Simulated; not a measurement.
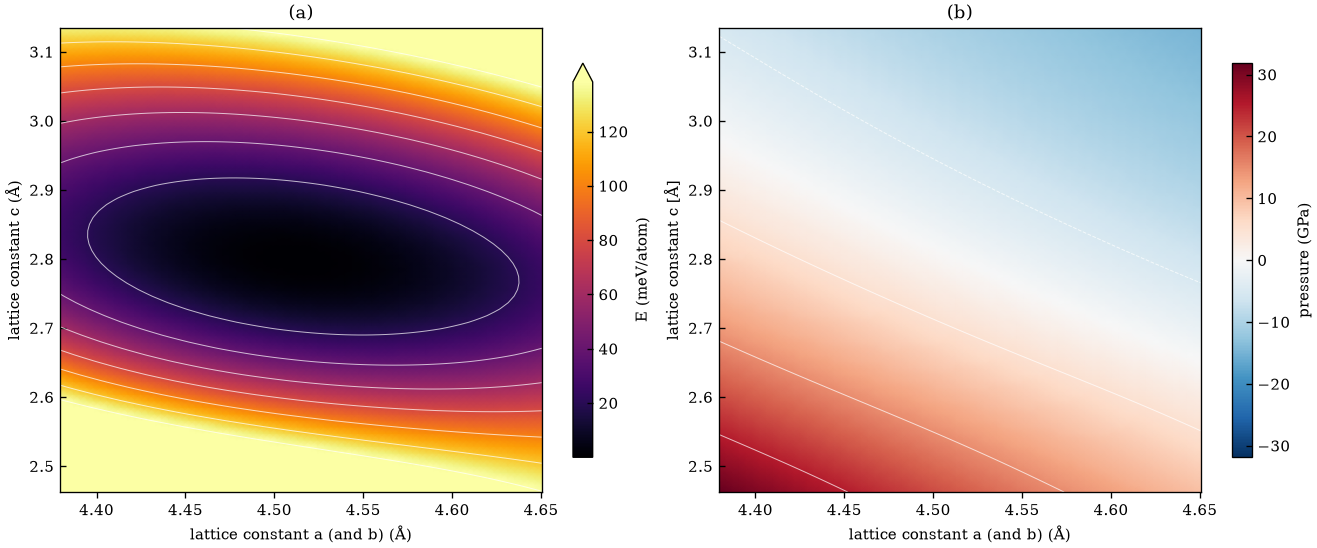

Ti (P6/mmm, No. 191; 3 atoms in the cell). The energy is mapped over the lattice constants a and c of the conventional cell. The first coordinate is: lattice constant a (and b); the second: lattice constant c. Nothing is relaxed (symmetry fixes all fractional coordinates). The grid has 11 × 11 points. Energies are in meV/atom, from the lowest grid point. Method: DFT PBEsol, scalar-relativistic, plane waves, PAW. Settings: cutoff 520 eV, k-mesh 12×12×14 in the order of the run's cell vectors, gaussian smearing 0.15 eV, no spin polarisation.

Panel (a) is the energy; panel (b) is the computed pressure, in GPa.

The picture shows a smooth colour map with a few white contour lines, one colour for all values above the top of the scale. Between grid points the surface is interpolated.

How does the pressure vary over the map, and what is it at the lowest grid point?

It runs from −14.8 GPa at lattice constant a (and b) = 4.650 Å, lattice constant c = 3.134 Å to 31.9 GPa at lattice constant a (and b) = 4.380 Å, lattice constant c = 2.462 Å. At the lowest grid point, lattice constant a (and b) = 4.515 Å, lattice constant c = 2.798 Å, it is 0.0 GPa.

| lattice constant c ↓, lattice constant a (and b) → | 4.380 | 4.407 | 4.434 | 4.461 | 4.488 | 4.515 | 4.542 | 4.569 | 4.596 | 4.623 | 4.650 |
| --- | --- | --- | --- | --- | --- | --- | --- | --- | --- | --- | --- |
| 3.134 | −5.3 | −6.5 | −7.6 | −8.7 | −9.7 | −10.6 | −11.6 | −12.4 | −13.3 | −14.0 | −14.8 |
| 3.067 | −3.3 | −4.6 | −5.8 | −7.0 | −8.1 | −9.1 | −10.1 | −11.1 | −12.0 | −12.8 | −13.6 |
| 3.000 | −1.0 | −2.4 | −3.7 | −5.0 | −6.2 | −7.3 | −8.4 | −9.4 | −10.4 | −11.3 | −12.2 |
| 2.933 | 1.6 | 0.1 | −1.4 | −2.7 | −4.0 | −5.2 | −6.4 | −7.5 | −8.6 | −9.6 | −10.5 |
| 2.865 | 4.6 | 2.9 | 1.4 | −0.1 | −1.5 | −2.8 | −4.1 | −5.3 | −6.4 | −7.5 | −8.6 |
| 2.798 | 8.0 | 6.2 | 4.5 | 3.0 | 1.4 | 0.0 | −1.4 | −2.7 | −4.0 | −5.1 | −6.3 |
| 2.731 | 11.8 | 9.9 | 8.1 | 6.4 | 4.8 | 3.2 | 1.7 | 0.3 | −1.1 | −2.4 | −3.6 |
| 2.664 | 16.2 | 14.1 | 12.2 | 10.3 | 8.5 | 6.8 | 5.2 | 3.7 | 2.2 | 0.8 | −0.6 |
| 2.597 | 21.0 | 18.8 | 16.7 | 14.7 | 12.7 | 10.9 | 9.1 | 7.4 | 5.8 | 4.2 | 2.7 |
| 2.530 | 26.3 | 23.9 | 21.6 | 19.4 | 17.3 | 15.2 | 13.2 | 11.3 | 9.5 | 7.8 | 6.1 |
| 2.462 | 31.9 | 29.2 | 26.7 | 24.2 | 21.9 | 19.6 | 17.4 | 15.3 | 13.4 | 11.5 | 9.7 |

PAW datasets: the set soft_1.

Run time: a run of the calculation behind this (3 atoms in its input) took 7.3 min of wall time on 2 threads of Intel Xeon 6975P-C (Granite Rapids). The command was `dft run input.yaml --threads 2 --pin off --max-ram 4096MiB --backend cpu --events-out ev --progress --plain --runs-dir out`. The host was shared, and the program was a development build.
